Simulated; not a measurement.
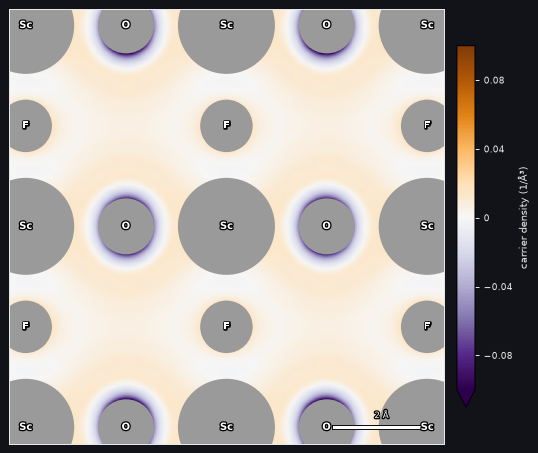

Figure 1: BaScO2F. Where the hole sits when 0.1 electron is taken from the 5-atom cell of the calculation (uniform compensating background, atoms fixed); the change of density for each carrier, counted positive where the carrier is: a map on the (100) plane of the conventional cell, with grey discs over the atomic cores. Cores are masked to 1.0 Å (Ba), 1.0 Å (Sc), 0.6 Å (O) and 0.6 Å (F).

Space group P4/mmm. The cell comes from a database of computed structures, not from a measurement.

Computed with an electronic-structure code, DFT PBE, scalar-relativistic, plane waves, PAW.

In a PAW calculation such maps are meaningful between the atoms, not at the nuclei.

Q: Where does the doped charge go?

A: Summed over atomic cells sized by the Bader volumes, the hole divides as O about 65 %, Ba about 20 %, Sc about 10 % and F little; the most favoured element is O, which fills 40 % of the volume.
Over the whole cell, outside the cores, it is densest at the edge of the masked core of O.
Screening moves a further 0.1 e the other way for each carrier.
These are shares of the net change, screening included; the states that take the carrier can be more concentrated.

Of two timed runs behind this (inputs of 5 atoms), the shorter needed 30 s of wall time and the longer 31 s, on 2 threads of Arm Neoverse N1. Launch command: `dft run input.yaml --threads 2 --pin off --max-ram 4096MiB --backend cpu --events-out ev --progress --plain --runs-dir out`. The hosts were shared, so the times are rough. The program was a development build.
